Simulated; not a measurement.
## Single-point calculation of GaAs (part 2 of 2)

Continued. System: GaAs (slab, 18 atoms in the cell). Method: DFT PBE, scalar-relativistic, plane waves, PAW, no spin polarisation; cutoff 420 eV, 9×4×1 k-mesh, Gaussian smearing of 0.1 eV. The structure derives from an entry of the Crystallography Open Database. It belongs to a series of runs on one base structure; here: the substrate alone at its places in the stack.

Geometry of the input (Å; fractional positions):
```
4.0626  0.0000  0.0000
-2.0313  10.5549  0.0000
0.0000  0.0000  28.9274
As 0.6652  0.3226  0.2521
As 0.0030  -0.0025  0.2494
As 0.3369  0.6663  0.2780
Ga 0.4567  0.9055  0.2854
Ga 0.7703  0.5341  0.2867
Ga 0.1102  0.2134  0.2840
As 0.7808  0.5497  0.3756
As 0.1122  0.2141  0.3728
As 0.4472  0.8851  0.3737
Ga 0.5592  0.1082  0.4033
Ga 0.8916  0.7741  0.4011
Ga 0.2227  0.4335  0.4018
As 0.8908  0.7711  0.4875
As 0.2271  0.4371  0.4883
As 0.5585  0.1066  0.4930
Ga 0.6752  0.3325  0.5237
Ga -0.0008  -0.0107  0.5231
Ga 0.3350  0.6595  0.5170
```

**Output, continued**
```
  k-point 1: bands = ["-36.1226", "-36.1075", "-36.1024", "-36.0733", "-36.0730", "-36.0035", "-35.9897", "-35.9811", "-35.9702", "-35.9522", "-35.9507", "-35.9507", "-35.9503", "-35.9120", "-35.9113", "-35.7277", "-35.7206", "-35.7200", "-35.7122", "-35.7086", "-35.6934", "-35.6830", "-35.6819", "-35.6674", "-35.6649", "-35.6586", "-35.6567", "-35.6547", "-35.6487", "-35.6477", "-35.3537", "-35.3331", "-35.3276", "-35.2827", "-35.2803", "-34.9293", "-34.9223", "-34.9058", "-34.9020", "-34.9006", "-34.8869", "-34.8819", "-34.8818", "-34.8644", "-34.8590", "-15.6827", "-15.6636", "-15.6396", "-15.5779", "-15.5549", "-15.4830", "-15.4675", "-15.4409", "-15.4258", "-15.3976", "-15.3910", "-15.3870", "-15.3735", "-15.3709", "-15.3613", "-15.3520", "-15.3152", "-15.3084", "-15.3051", "-15.3012", "-15.2914", "-15.2824", "-15.2604", "-15.2364", "-15.2302", "-15.2202", "-15.1890", "-15.1814", "-15.1813", "-15.1609", "-14.8263", "-14.7715", "-14.7592", "-14.7546", "-14.7411", "-14.7061", "-14.7054", "-14.7014", "-14.6869", "-14.6623", "-14.6137", "-14.5876", "-14.5657", "-14.5217", "-14.5023", "-12.6806", "-12.1677", "-12.0051", "-11.5613", "-11.4398", "-11.0930", "-10.9803", "-10.6572", "-10.1053", "-6.9076", "-6.5323", "-6.2893", "-6.1544", "-5.9070", "-5.1186", "-4.4317", "-4.1579", "-3.6361", "-3.4661", "-2.7953", "-2.7155", "-2.4677", "-2.2873", "-2.2824", "-2.1789", "-2.0540", "-1.7184", "-1.5855", "-1.4996", "-1.4173", "-1.1671", "-1.1160", "-0.9317", "-0.9208", "-0.6912", "-0.3404", "-0.2195", "-0.0754", "0.3074", "1.0438", "1.2338", "1.4955", "1.5633", "1.6044", "1.7783", "1.9647", "2.0416", "2.2860", "2.5673", "3.0693", "3.2082", "3.4188", "3.6078", "3.7423", "3.8325", "3.9336", "4.0948", "4.1883", "4.2427", "4.4119", "4.4618", "4.5580"]
  k-point 2: bands = ["-36.1226", "-36.1075", "-36.1024", "-36.0733", "-36.0730", "-36.0035", "-35.9897", "-35.9811", "-35.9702", "-35.9522", "-35.9507", "-35.9507", "-35.9503", "-35.9120", "-35.9113", "-35.7277", "-35.7206", "-35.7200", "-35.7122", "-35.7086", "-35.6934", "-35.6830", "-35.6819", "-35.6674", "-35.6649", "-35.6586", "-35.6567", "-35.6547", "-35.6487", "-35.6477", "-35.3537", "-35.3331", "-35.3276", "-35.2827", "-35.2803", "-34.9293", "-34.9223", "-34.9058", "-34.9020", "-34.9006", "-34.8869", "-34.8819", "-34.8818", "-34.8644", "-34.8590", "-15.6827", "-15.6636", "-15.6396", "-15.5779", "-15.5549", "-15.4826", "-15.4676", "-15.4409", "-15.4261", "-15.3974", "-15.3916", "-15.3866", "-15.3735", "-15.3710", "-15.3612", "-15.3520", "-15.3151", "-15.3083", "-15.3054", "-15.3012", "-15.2914", "-15.2814", "-15.2605", "-15.2371", "-15.2303", "-15.2202", "-15.1890", "-15.1815", "-15.1814", "-15.1607", "-14.8262", "-14.7717", "-14.7598", "-14.7538", "-14.7411", "-14.7059", "-14.7055", "-14.7016", "-14.6869", "-14.6624", "-14.6137", "-14.5877", "-14.5657", "-14.5217", "-14.5023", "-12.5646", "-12.3870", "-11.8961", "-11.7487", "-11.2883", "-10.9636", "-10.9191", "-10.8466", "-10.0145", "-6.9545", "-6.8347", "-6.2459", "-6.1620", "-6.0903", "-4.6802", "-4.3781", "-3.4418", "-3.3994", "-3.1923", "-3.0077", "-2.9509", "-2.8561", "-2.6920", "-2.2562", "-2.2255", "-1.9730", "-1.8984", "-1.8758", "-1.5075", "-1.3818", "-1.3372", "-1.1965", "-1.1043", "-0.7203", "-0.6456", "-0.5211", "-0.2924", "0.0851", "0.2489", "1.2082", "1.5355", "1.6791", "1.7447", "1.8921", "1.9445", "2.0407", "2.1575", "2.2342", "2.5739", "3.0666", "3.1646", "3.5333", "3.6154", "3.7471", "3.8345", "3.9526", "3.9811", "4.0491", "4.0830", "4.3068", "4.4322", "4.6422"]
  k-point 18: bands = ["-36.1223", "-36.1077", "-36.1024", "-36.0733", "-36.0725", "-36.0033", "-35.9896", "-35.9814", "-35.9699", "-35.9525", "-35.9507", "-35.9506", "-35.9499", "-35.9116", "-35.9112", "-35.7272", "-35.7205", "-35.7202", "-35.7125", "-35.7080", "-35.6931", "-35.6833", "-35.6819", "-35.6666", "-35.6651", "-35.6585", "-35.6562", "-35.6551", "-35.6481", "-35.6479", "-35.3533", "-35.3333", "-35.3276", "-35.2830", "-35.2795", "-34.9288", "-34.9225", "-34.9047", "-34.9023", "-34.9006", "-34.8872", "-34.8822", "-34.8812", "-34.8644", "-34.8589", "-15.6880", "-15.6633", "-15.6460", "-15.5786", "-15.5585", "-15.4878", "-15.4596", "-15.4498", "-15.4102", "-15.4055", "-15.4045", "-15.3955", "-15.3704", "-15.3650", "-15.3642", "-15.3619", "-15.3173", "-15.3080", "-15.3047", "-15.3036", "-15.2878", "-15.2603", "-15.2584", "-15.2534", "-15.2404", "-15.2189", "-15.1934", "-15.1776", "-15.1697", "-15.1615", "-14.8050", "-14.7846", "-14.7577", "-14.7554", "-14.7495", "-14.7237", "-14.7209", "-14.6954", "-14.6739", "-14.6604", "-14.6001", "-14.5955", "-14.5694", "-14.5144", "-14.5049", "-11.5966", "-11.3107", "-11.1892", "-11.0367", "-10.8756", "-10.8485", "-10.2052", "-9.9872", "-9.8634", "-7.0081", "-6.9561", "-6.7920", "-6.7734", "-6.6906", "-6.2822", "-6.1610", "-6.0680", "-5.5301", "-3.6299", "-3.5189", "-3.4629", "-3.3463", "-3.2232", "-3.1755", "-3.1492", "-3.0580", "-3.0014", "-2.6782", "-2.4762", "-2.2758", "-2.2427", "-2.1095", "-1.7959", "-0.9380", "-0.8582", "-0.4727", "-0.3298", "-0.2874", "-0.1999", "1.6586", "1.8075", "1.9519", "2.1158", "2.2061", "2.2168", "2.4489", "2.5258", "2.7412", "2.9781", "3.4131", "3.6699", "3.7487", "3.8799", "4.0363", "4.1968", "4.2403", "4.4273", "4.6897", "4.7587", "4.8160", "5.0868", "5.1122"]
```

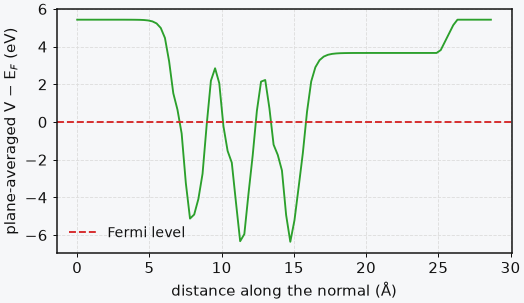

Plane average of the electrostatic potential energy of an electron across the cell, from the Fermi level. The vacuum level lies 3.67 eV above the Fermi level on the upper side and 5.43 eV on the lower.

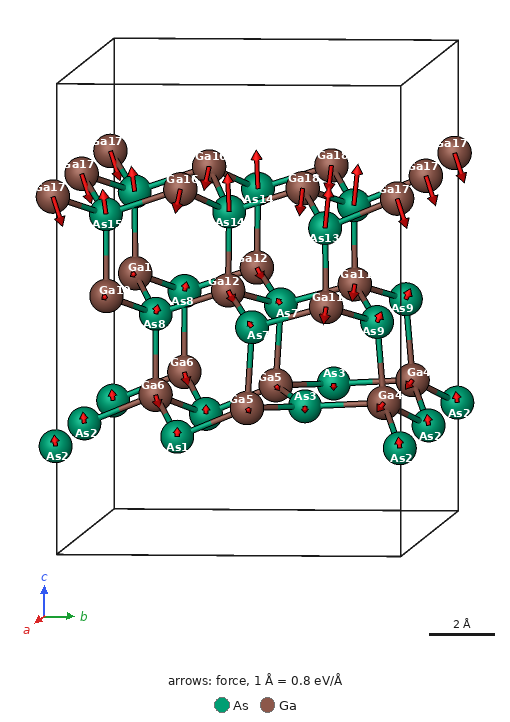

Forces on the atoms as red arrows (ball-and-stick view of the 2 × 1 repeat of the cell, with the vacuum cut short, seen slightly off an axis; atoms are numbered from 1 in the order of the input). The largest act on As13 (1.07 eV/Å); As14 (1.00 eV/Å); Ga17 (0.81 eV/Å); Ga18 (0.73 eV/Å), among others. The geometry is not a stationary point of this energy.

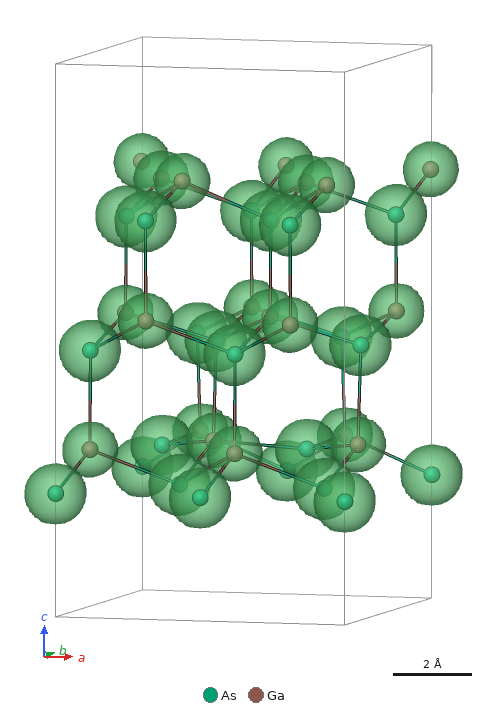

Isosurface of the valence electron density at 1 e/Å³ (green), seen at an oblique angle. Sticks mark near contacts. At this value the density breaks into separate islands; it holds about 70 % of the electrons treated as valence (semicore included). It is pinched off along the Ga–As (2.45 Å), Ga–As (2.49 Å), Ga–As (2.53 Å) and Ga–As (2.57 Å) contacts. On the grid the lowest density along these lines, outside the cores, is 0.48 e/Å³ (Ga–As, 2.45 Å), 0.45 e/Å³ (Ga–As, 2.49 Å), 0.42 e/Å³ (Ga–As, 2.53 Å) and 0.33 e/Å³ (Ga–As, 2.57 Å). In a PAW calculation such maps are meaningful between the atoms, not at the nuclei.

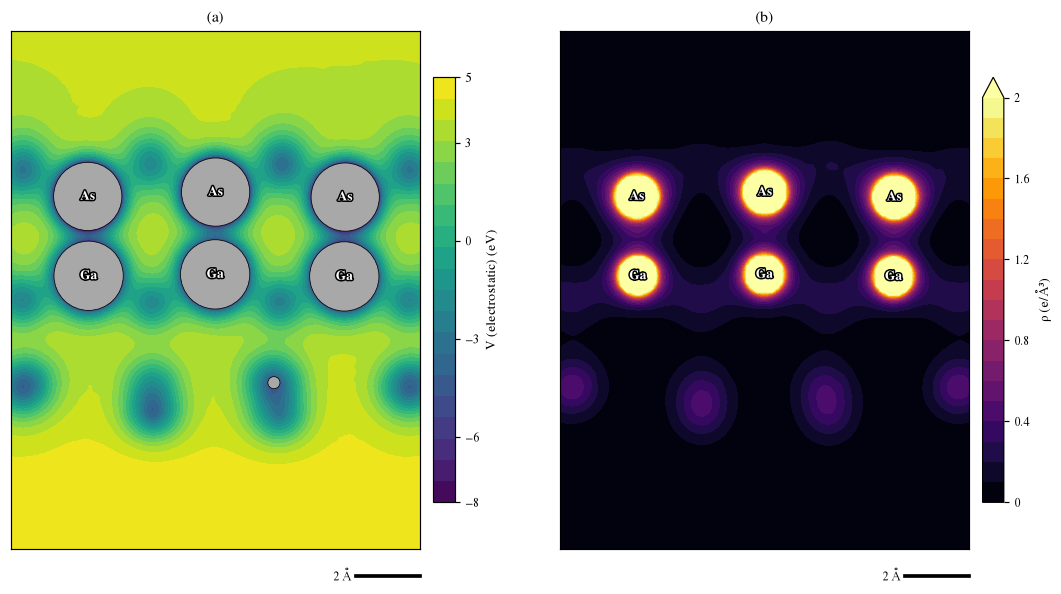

(a) electrostatic potential energy of an electron; (b) valence charge density (pseudo) on the (110) plane of the calculation cell, a cut from vacuum to vacuum. Grey discs, where drawn, cover atomic cores. The section cuts through Ga and As sites. Ga–As (2.50 Å): ρ at the midpoint is about 0.41 e/Å³. Ga–As (2.59 Å): ρ at the midpoint is about 0.4 e/Å³, with its minimum of 0.32 e/Å³ about 1.1 Å from Ga. The density dies away to nearly zero in the vacuum.

**Key numbers**

```csv
quantity,value
outcome,converged
electrons treated,252
free energy,−77753.0474 eV
"work function, top face",3.67 eV
"work function, bottom face",5.43 eV
Fermi energy,−0.353 eV
gap on the k-point mesh,none (metallic)
work function (upper face),3.67 eV
largest force (length of the vector),1.075 eV/Å
hardware,"4 threads of Arm Neoverse V1, 24 GiB of memory available, shared host"
wall time,3.6 min (CPU time 14 min)
peak memory,4.9 GiB
```
